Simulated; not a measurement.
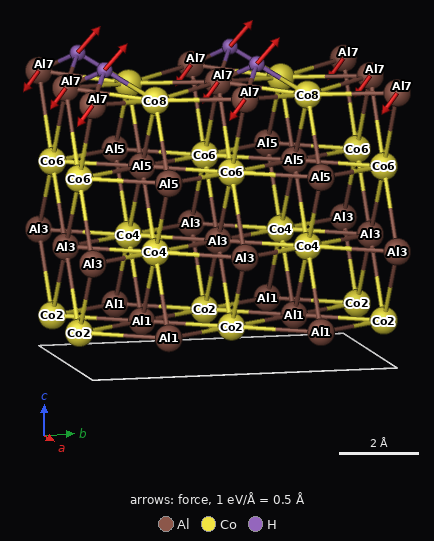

Starting geometry of a slab of composition Al$_{4}$Co$_{4}$H (cut from the Pm-3m phase) with the computed forces as red arrows. Style: ball-and-stick. Shown: the 2 × 2 repeat of the cell, outlined in the plane, without the vacuum, slightly off an axis.

Case: H put at a hollow Al-Co-Al site. The slab is the (1 1 0) face of AlCo with H on it. 4 atoms are held fixed.

Level of theory: DFT PBEsol, scalar-relativistic, plane waves, PAW. Set-up: plane-wave cutoff 420 eV; k-point mesh 10 × 7 × 1; occupations gaussian; smearing width 0.1 eV; no spin polarisation; dipole correction; atoms relaxed in a fixed cell; force threshold 0.03 eV/Å; at most 70 steps.

**What follows when this structure is relaxed?**

It isn't relaxed: the largest force vector, on the H atom, is 1.81 eV/Å. The final displacements follow the starting forces only in part (cosine between the two patterns 0.71). The atom that moves furthest is the H atom (0.74 Å at 53° to the normal (+c side)). Largest moves by element: H 0.74 Å, Al 0.09 Å, Co 0.08 Å. The lattice vectors keep their values. Some distances before and after: Al–H 1.694 → 2.136 Å, Co–H 1.577 → 1.532 Å, Al–Co 2.451 → 2.459 Å, Al–Co 2.429 → 2.436 Å. Among the angles between lasting bonds that change: Co–Al–Co 104.9° → 102.7°, Co–Al–Co 67.5° → 65.4°. After 6 geometry steps the energy has fallen by 0.475 eV per cell of the calculation. The largest force component left free by the constraints goes from 1.3 to 0.0055 eV/Å.

Limits of the set-up: the periodic images lie only 2.8 Å apart, so the values are limited by the cell's size; an element that often carries a moment was run without spin polarisation.

The PBEsol relaxation behind this (9 atoms in its input) needed 4.5 min on 2 threads of Intel Xeon at 2.5 GHz (Skylake/Cascade Lake), with a peak memory of 0.67 GiB. Launch command: `dft run input.yaml --threads 2 --pin off --max-ram 5120MiB --backend cpu --events-out ev --progress --plain --runs-dir out`. The host was shared, so the time is rough. The program was a development build.
